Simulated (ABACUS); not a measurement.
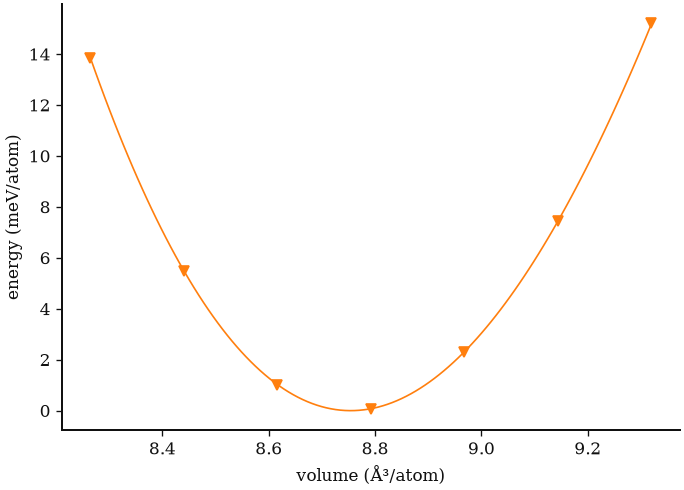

The plot gives the computed energy against volume.

Computed with ABACUS 3.10.1: DFT in plane waves or numerical atomic orbitals with pseudopotentials, no spin polarisation; energies at scaled volumes of the given cell, shape and fractions fixed, counted from the fit's minimum, third-order Birch-Murnaghan fit. Level: PBE.

### For which of these solids was it computed?
A. ZrN, Fm-3m (No. 225)
B. ZrB₂, P6/mmm (No. 191)
C. HfH₂, I4/mmm (No. 139)

C, HfH₂: energy from 0.08 meV/atom to 15.20 meV/atom, V0 8.754 Å³/atom, B0 148 GPa. The others give: ZrN, energy from 0.02 meV/atom to 36.05 meV/atom, V0 12.15 Å³/atom, B0 246 GPa; ZrB₂, energy from 0.24 meV/atom to 36.48 meV/atom, V0 10.31 Å³/atom, B0 238 GPa.

For HfH₂, limits of the calculation: shape and atomic fractions are frozen while scaling, which makes layered, chain and framework solids too stiff.

For ZrB₂, limits of the calculation: home made orbitals; shape and atomic fractions are frozen while scaling, which makes layered, chain and framework solids too stiff.

For ZrN, limits of the calculation: home made orbitals.

Run times: 24 timed runs behind this (PBE equation of state; inputs of 2 to 3 atoms) needed 6.7 s to 2.1 min of wall time each (median 7.5 s), on 4 MPI ranks of various AMD EPYC and Intel Xeon processors. Launch command: `OMP_NUM_THREADS=1 mpirun -np 4 abacus > log`. The hosts were shared with other jobs, which can slow a run.
